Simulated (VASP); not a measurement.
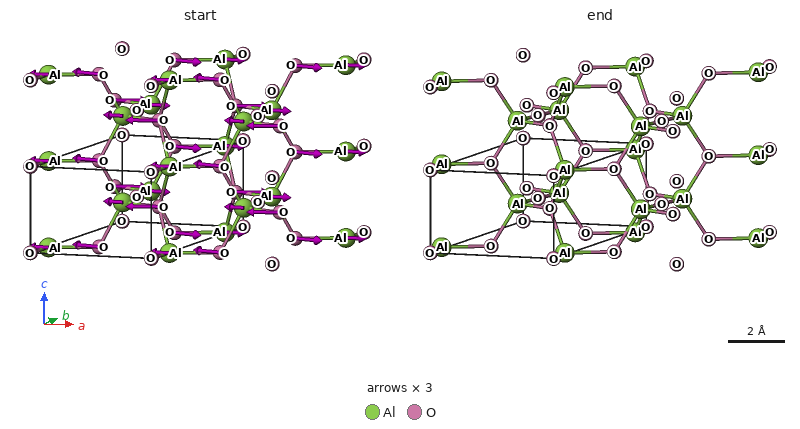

The structure of crystalline Al2O3 (set up in Pnnm) before (left) and after (right) a relaxation, at one scale. The purple arrows give the displacements (the part carried along by the change of the cell is left out), magnified 3 times.

Style: ball-and-stick. Shown: the cell of the calculation, repeated 2 × 1 × 2 with one cell outlined, slightly off an axis.

The run lets cell and atoms move.

These are results of Kohn-Sham DFT of a periodic cell, PBEsol with D3, VASP PAW PBE potentials, recommended in VASP, not measurements.

Input
```
  ALGO = Normal
  EDIFF = 1E-6
  EDIFFG = -0.005
  ENCUT = 600
  GGA = PS
  IBRION = 2
  ISIF = 3
  ISMEAR = -1
  IVDW = 11
  LASPH = T
  LCHARG = F
  LREAL = F
  LWAVE = F
  NELM = 80
  NSW = 40
  PREC = Accurate
  SIGMA = 0.05
```

Run as
```bash
cat potpaw_PBE.64/Al/POTCAR potpaw_PBE.64/O/POTCAR > POTCAR
mpirun -np 1 vasp_std > vasp.out
```

Q: What changed between the two?

A: The relaxation stopped without meeting its thresholds, so the last structure isn't shown to be converged. After 39 geometry steps the energy has fallen by 20.0 meV per atom. Largest force component: 0.17 eV/Å at the start, 0.094 eV/Å at the end. Pressure: −3.67 GPa at the start and −0.06 GPa at the end. The largest moves relative to the cell, 0.41 Å, are those of O atoms. By element the largest moves are O 0.41 Å, Al 0.26 Å. Cell: a 4.614 → 4.699 Å (+1.9 %), b 9.563 → 9.661 Å (+1.0 %), c 3.120 → 2.994 Å (−4.0 %). Volume −1.2 %. Some distances before and after: Al–O 1.823 → 1.795 Å. Among the angles between lasting bonds that change: O–Al–O 117.7° → 113.1°, Al–O–Al 117.7° → 113.1°, Al–O–Al 118.6° → 123.2°. The space group stays Pnnm (No. 58).

The PBEsol+D3 cell relaxation behind this (10 atoms in its input) lasted 24 min of wall time on one MPI rank of Intel Xeon 6975P-C (Granite Rapids). The host was shared with other jobs.
